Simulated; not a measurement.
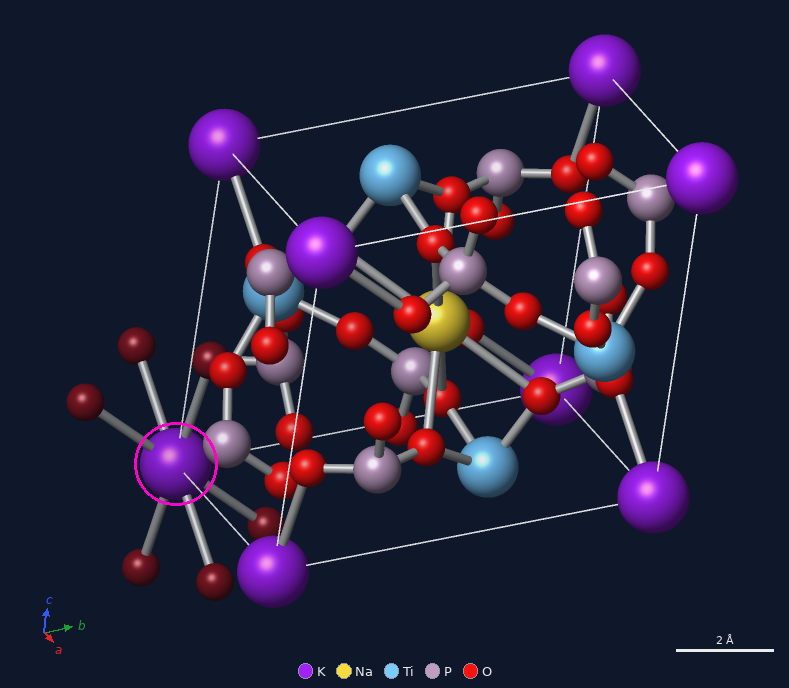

Figure: ball-and-stick view slightly off an axis. One unit cell is outlined, and atoms on its boundary appear in each equivalent place. The neighbours of the ringed atom that lie outside the box are added in fainter colours.

Edges and angles: a = 8.56 Å, b = 8.56 Å, c = 9.08 Å, α = 61.85°, β = 61.85°, γ = 60.00°.

Bonds shown: K–O up to 3.50 Å, Na–O up to 3.02 Å, O–P up to 2.01 Å, O–Ti up to 2.47 Å (cut-off distances).

The composition is KNaTi4P6O24.

State the lattice type.

Answer. Rhombohedral (trigonal R) lattice; the crystal system is trigonal.

What sits at the ringed site, and what is around it?

Answer. It is the only potassium atom in the cell, bonded to six O at about 2.7 Å.

The cell started as a structure listed in the Materials Project. Earlier steps of the study may have refined or changed the cell and positions. The program was used for an electronic-structure calculation on it.

Run time: the run behind this (36 atoms in its input) took 90 s (wall time) on one thread of Arm Neoverse V1. The host was shared with other jobs. The program was a development build.
